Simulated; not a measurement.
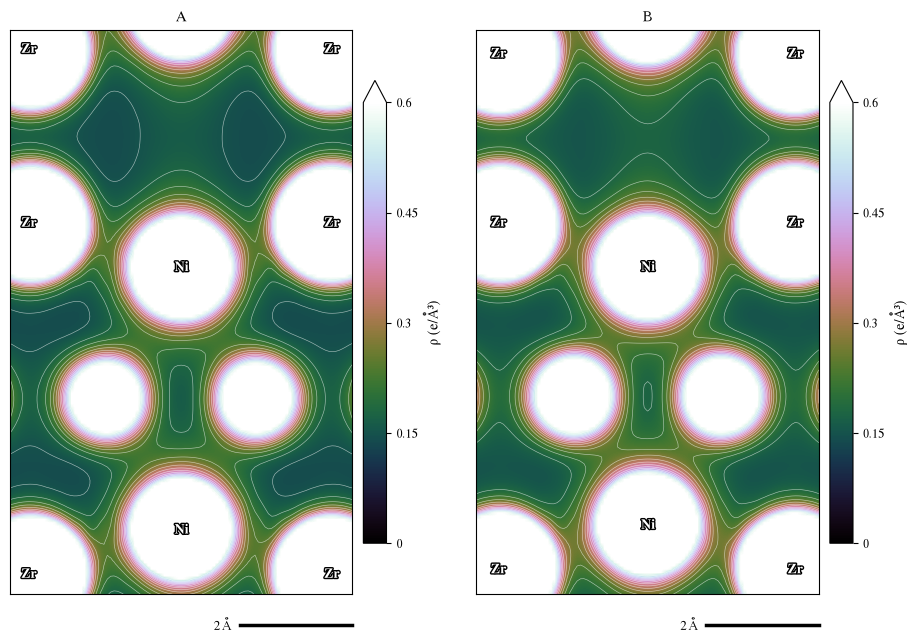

Zr₂Ni. The valence pseudo-density of two cells that differ in size and shape, on the (110) plane of each (indices in the axes of the calculation cell), at one length scale and on one colour scale; one has 18.2 and the other 19.5 Å³ an atom.

Space group I4/mcm; computed without spin polarisation.

Computed with DFT PBEsol, scalar-relativistic, plane waves, PAW.

Question: Which is the denser cell? Describe the effect of the change.

Answer: Panel B is the smaller cell, by 6 % in volume. From the larger cell to the smaller, Zr–Zr goes from 3.09 to 3.00 Å, and the density at its midpoint from 0.17 to 0.19 e/Å³; Zr–Ni goes from 2.80 to 2.75 Å, and the density at its midpoint from 0.24 to 0.26 e/Å³; the pressure goes from −10 to −3.6 GPa.

Of two timed runs behind this (PBEsol fixed-volume relaxation; inputs of 6 atoms), the shorter took 3.9 min of wall time and the longer 4.9 min, on one thread of Arm Neoverse N1 or Arm Neoverse V1. The hosts were shared, and the program was a development build.
